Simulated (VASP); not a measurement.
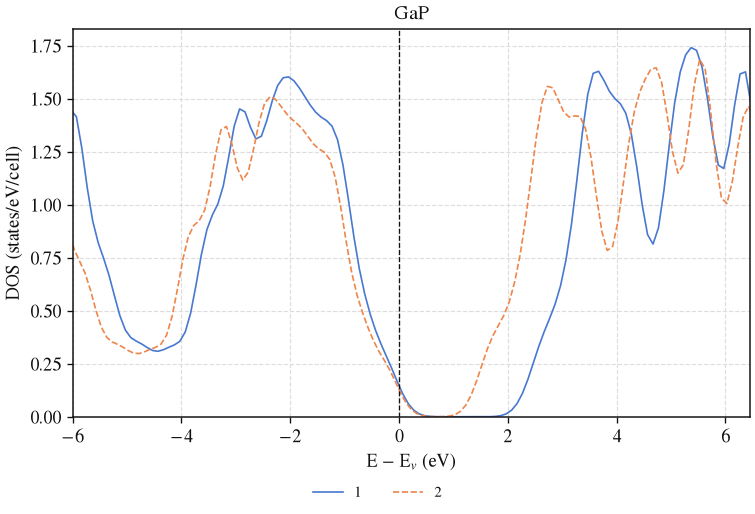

Total densities of states of zincblende GaP, space group F-43m, 2 atoms in the primitive cell (cubic a = 5.437 Å), by two methods on the same cell. The DOS curves are built from the levels of the k mesh with Gaussians 0.55 eV wide, which also blur the band edges; ripples of that width can come from the mesh. Each is counted from its own valence-band top.

> Which curve is which? The methods: PBEsol, TB-mBJ.

1 is TB-mBJ; 2 is PBEsol. TB-mBJ gives a gap of 2.37 eV and PBEsol gives a gap of 1.45 eV.

Settings. TB-mBJ: VASP PAW PBE potentials, release 64 (Ga_d, P), no spin polarisation, no spin-orbit coupling, 8×8×8 k mesh, 520 eV cutoff, Gaussian smearing of 0.02 eV (VASP). PBEsol: VASP PAW PBE potentials, release 64 (Ga_d, P), no spin polarisation, no spin-orbit coupling, 8×8×8 k mesh, 520 eV cutoff, Gaussian smearing of 0.02 eV (VASP 6.6.1).

Gaps are the smallest over all k points computed. The PAW data sets were made with another functional. Measured GaP has its conduction bottom near X; the order of its valleys hangs on the functional and the volume. The cell was derived from a database entry in an earlier step, so it needn't be the measured one. LDA, GGA and most meta-GGA functionals understate gaps. TB-mBJ: this is a model potential built to give gaps, with no total energy.

Wall time of the runs with 2 atoms in the input: PBEsol band structure, 46 s; TB-mBJ band structure, 75 s. They ran on one MPI rank of Intel Xeon 6975P-C (Granite Rapids). Launch command: `mpirun -np 1 vasp_std > vasp.out`. This isn't a like-for-like benchmark. The hosts were shared with other jobs, which can slow a run.
